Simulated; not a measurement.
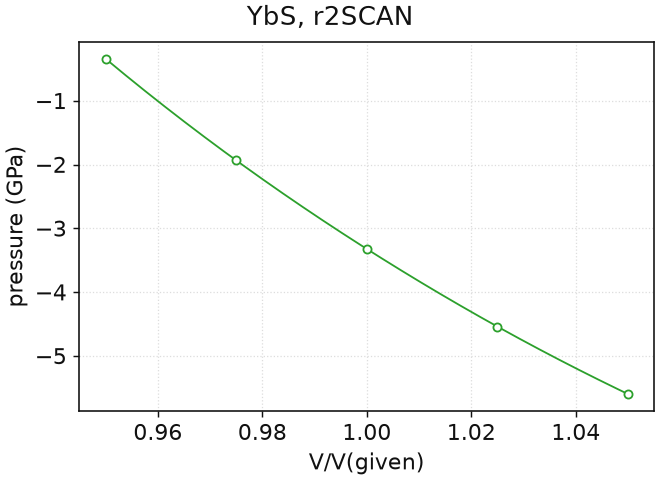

Plotted: pressure against V/V(given) for YbS, space group Fm-3m (No. 225).

Starting cell:
```
CELL_PARAMETERS angstrom
0.00000 2.83190 2.83190
2.83190 0.00000 2.83190
2.83190 2.83190 0.00000
ATOMIC_POSITIONS crystal
Yb 0.50000 0.50000 0.50000
S 0.00000 0.00000 0.00000
```

Method: periodic Kohn-Sham DFT of a crystal at fixed atoms, scaled to the stated factor times the given cell; pressure positive in compression. Level: r2SCAN.

- method: all-electron LAPW
- relativity: scalar
- k mesh: 9×9×9
- occupations: Fermi–Dirac
- smearing width: 0.02 eV
- basis error target: 0.25 (meV/atom)
- nucleus: Gaussian

V(given) is 22.71 Å³/atom.

Give the values behind the plot as a table.

| V/V(given) | pressure (GPa) |
| --- | --- |
| 0.950 | −0.341 |
| 0.975 | −1.934 |
| 1.000 | −3.323 |
| 1.025 | −4.540 |
| 1.050 | −5.598 |

Limits of the calculation: no spin-orbit coupling on heavy atoms; open f shell, the state may not be the lowest; the volumes run don't bracket the minimum of the energy, so any equilibrium value is extrapolated.

Time and hardware: 5 timed runs behind this (inputs of 2 atoms) needed 11 to 19 s of wall time each (median 12 s), on one thread (processor not recorded). Launch command: `dft run input.yaml --threads 1 --pin off --max-ram 3072MiB --backend cpu --events-out ev --progress --plain --runs-dir out`. The program was a development build.
